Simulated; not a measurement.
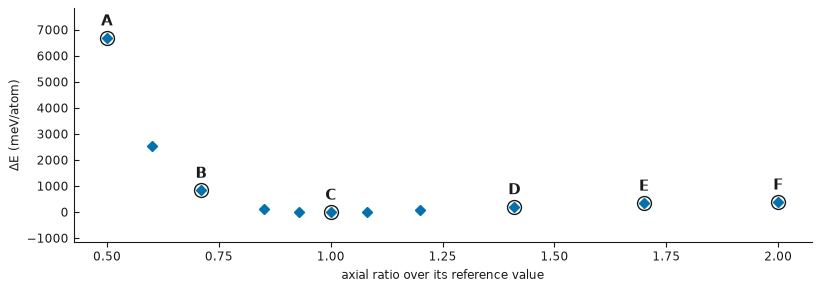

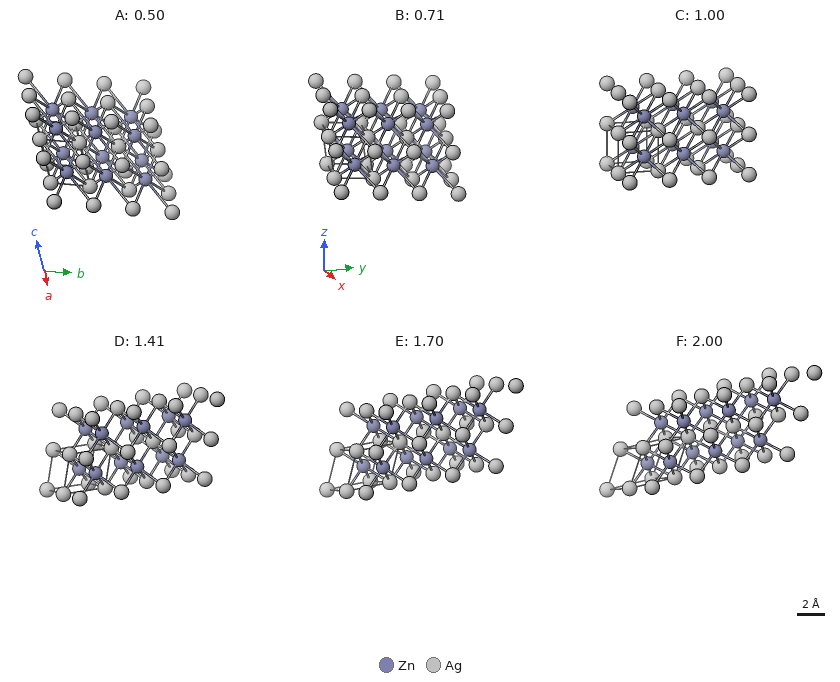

Crystalline ZnAg (Pm-3m): the ratio of the cell's length along [111] to its lengths across, counted as 1 for the reference, is changed at fixed volume (a trigonal path), with the atoms kept at their fractional coordinates. x, y and z are the Cartesian axes of the input. The lettered frames are marked on the plot. The picture is a ball-and-stick view of the cell of the calculation, repeated 2 × 3 × 2 with one cell outlined, seen slightly off an axis.

Level of theory: DFT PBEsol, scalar-relativistic, plane waves, PAW. Set-up: plane-wave cutoff 420 eV; k-point mesh 16 × 16 × 16; occupations gaussian; smearing width 0.15 eV; no spin polarisation. Energies (free energies at the smearing named) are counted from the cell as listed in its source, which wasn't relaxed.

Q: What does the scan show?

A: The lowest computed point lies at the relative ratio 1.00 (0 meV/atom). The unrelaxed reference is under a pressure of −3.9 GPa. The distortion takes the space group from Pm-3m to R-3m, except for Fm-3m at 2.00. At the relative ratio 2.00 the cell of the drawing goes a 3.156 → 3.542 Å, b 3.156 → 3.542 Å, c 3.156 → 3.542 Å, α 90.0° → 60.0°, β 90.0° → 60.0°, γ 90.0° → 60.0°.

Cost: 11 of the runs behind this (PBEsol single point; inputs of 2 atoms) took 4.7 to 22 s of wall time each (median 15 s), on one thread of Arm Neoverse V1 or Arm Neoverse V2. Launch command: `dft run input.yaml --threads 1 --pin off --max-ram 2560MiB --backend cpu --events-out ev --progress --plain --runs-dir out`. The hosts were shared with other jobs. The program was a development build.
